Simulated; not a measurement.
Al16SiP14 (cell with a defect)

Input file:

```
crystal:
  lattice:
    - [3.8616872922, -6.6886385929, 0.0]
    - [-7.7233745843, -1.0e-10, 0.0]
    - [0.0, 0.0, -12.6792606196]
  atoms:
    - { symbol: Al, position: [0.1666666667, 0.3333333333, 0.4999565599] }
    - { symbol: Al, position: [0.1666666667, 0.3333333333, 0.9999565599] }
    - { symbol: Al, position: [0.6666666667, 0.3333333333, 0.4999565599] }
    - { symbol: Al, position: [0.6666666667, 0.3333333333, 0.9999565599] }
    - { symbol: Al, position: [0.1666666667, 0.8333333333, 0.4999565599] }
    - { symbol: Al, position: [0.1666666667, 0.8333333333, 0.9999565599] }
    - { symbol: Al, position: [0.6666666667, 0.8333333333, 0.4999565599] }
    - { symbol: Al, position: [0.6666666667, 0.8333333333, 0.9999565599] }
    - { symbol: Al, position: [0.3333333333, 0.1666666667, 0.2499565599] }
    - { symbol: Al, position: [0.3333333333, 0.1666666667, 0.7499565599] }
    - { symbol: Al, position: [0.8333333333, 0.1666666667, 0.2499565599] }
    - { symbol: Al, position: [0.8333333333, 0.1666666667, 0.7499565599] }
    - { symbol: Al, position: [0.3333333333, 0.6666666667, 0.2499565599] }
    - { symbol: Al, position: [0.3333333333, 0.6666666667, 0.7499565599] }
    - { symbol: Al, position: [0.8333333333, 0.6666666667, 0.2499565599] }
    - { symbol: Al, position: [0.8333333333, 0.6666666667, 0.7499565599] }
    - { symbol: Si, position: [0.1666666667, 0.3333333333, 0.3125434401] }
    - { symbol: P, position: [0.1666666667, 0.3333333333, 0.8125434401] }
    - { symbol: P, position: [0.6666666667, 0.3333333333, 0.8125434401] }
    - { symbol: P, position: [0.1666666667, 0.8333333333, 0.3125434401] }
    - { symbol: P, position: [0.1666666667, 0.8333333333, 0.8125434401] }
    - { symbol: P, position: [0.6666666667, 0.8333333333, 0.3125434401] }
    - { symbol: P, position: [0.6666666667, 0.8333333333, 0.8125434401] }
    - { symbol: P, position: [0.3333333333, 0.1666666667, 0.0625434401] }
    - { symbol: P, position: [0.3333333333, 0.1666666667, 0.5625434401] }
    - { symbol: P, position: [0.8333333333, 0.1666666667, 0.0625434401] }
    - { symbol: P, position: [0.8333333333, 0.1666666667, 0.5625434401] }
    - { symbol: P, position: [0.3333333333, 0.6666666667, 0.0625434401] }
    - { symbol: P, position: [0.3333333333, 0.6666666667, 0.5625434401] }
    - { symbol: P, position: [0.8333333333, 0.6666666667, 0.0625434401] }
    - { symbol: P, position: [0.8333333333, 0.6666666667, 0.5625434401] }
basis:
  ecutwfc: 420
  xc_grid: 2
kpoints:
  mp_grid: { grid: [2, 2, 2], shift: [0.0, 0.0, 0.0] }
hamiltonian:
  xc: pbesol
scf:
  occupations: { method: gaussian, width: 0.02 }
output:
  forces: true
  stress: false
  eigenvalues: true
  write_density: true
  write_potential: true
  elf: true
  volumetric_format: npy
relax:
  adjacent_minimum: "off"
  f_tol: 0.02
  max_steps: 60
```

Launched as:

```sh
dft run input.yaml --threads 4 --pin off --max-ram 10240MiB --backend cpu --events-out ev --progress --plain --runs-dir out
```

The fields are those of the run's last geometry, not of the input's.

Method: DFT PBEsol, scalar-relativistic, plane waves, PAW.

In a PAW calculation such maps are meaningful between the atoms, not at the nuclei.

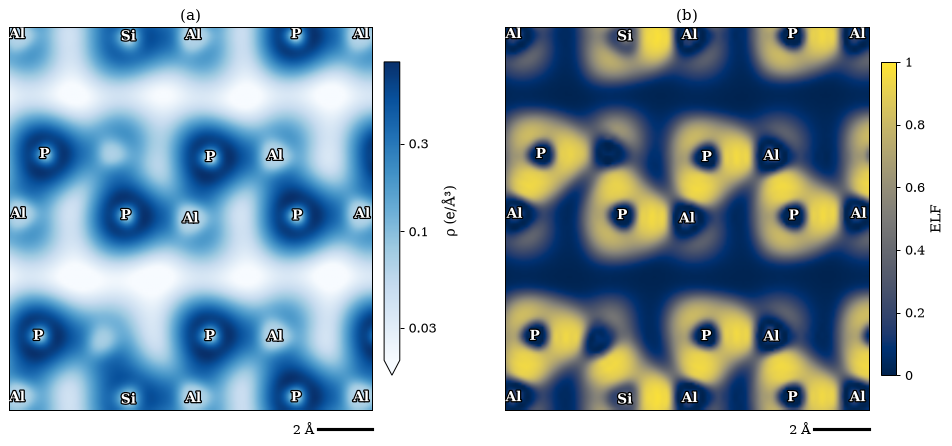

Figure 1. (a) valence electron density; (b) ELF on the (110) plane of the calculation cell.

Q: What does the map show?

A: Atoms in the plane: Al, Si and P.
Atoms just off the plane (Al, 0.3 Å away) can leave unmarked features too.
Al–P (2.36 Å): ρ is about 0.52 e/Å³ halfway; the ELF peaks at about 0.95 between the atoms: a shared electron pair.
Al–P (2.38 Å): ρ at the midpoint is about 0.5 e/Å³; the ELF peaks at about 0.95 between the atoms; a covalent bond.
Between the atoms the lowest density in this plane is 0.01 e/Å³.

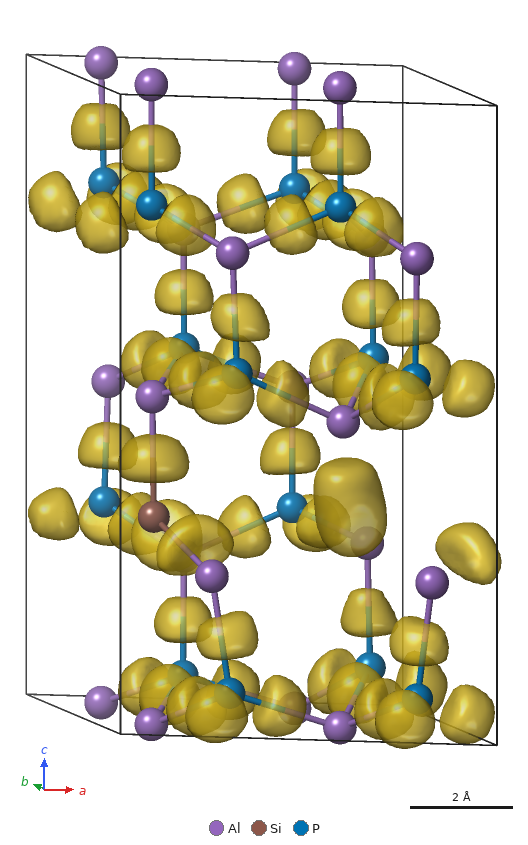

Figure 2. Isosurface of the electron localisation function at 0.85 (yellow), seen slightly off an axis. Only the valence region is drawn (cores and ρ < 0.01 e/Å³ removed). Sticks mark near contacts.

Q: Identify the bonds, lone pairs and shells in this picture.

A: The surface consists of 56 regions between bonded Al–P atoms (shared pairs), four regions between bonded Al–Si atoms (shared pairs) and one pocket between the atoms, centred on no nucleus (multi-centre or interstitial), counted in one cell of 31 atoms. Any copies at cell faces, edges or corners count once. Profiles from the grid: Al–P (2.32 Å): the ELF peaks at about 0.95 between the atoms: a shared electron pair. Al–Si (2.36 Å): the ELF peaks at about 0.95 between the atoms (a shared electron pair).

Q: Does the calculation give a band gap?

A: It is gapped, with a Kohn–Sham gap of 0.57 eV on the k-point mesh (the band edges may lie off the mesh, which would make the gap smaller).

Run time: a run of the PBEsol relaxation behind this (31 atoms in its input) took 63 s of wall time on 4 threads of Intel Xeon Platinum 8259CL (Skylake/Cascade Lake), with a peak memory of 1.9 GiB. The host was shared, so the time is rough. The program was a development build.
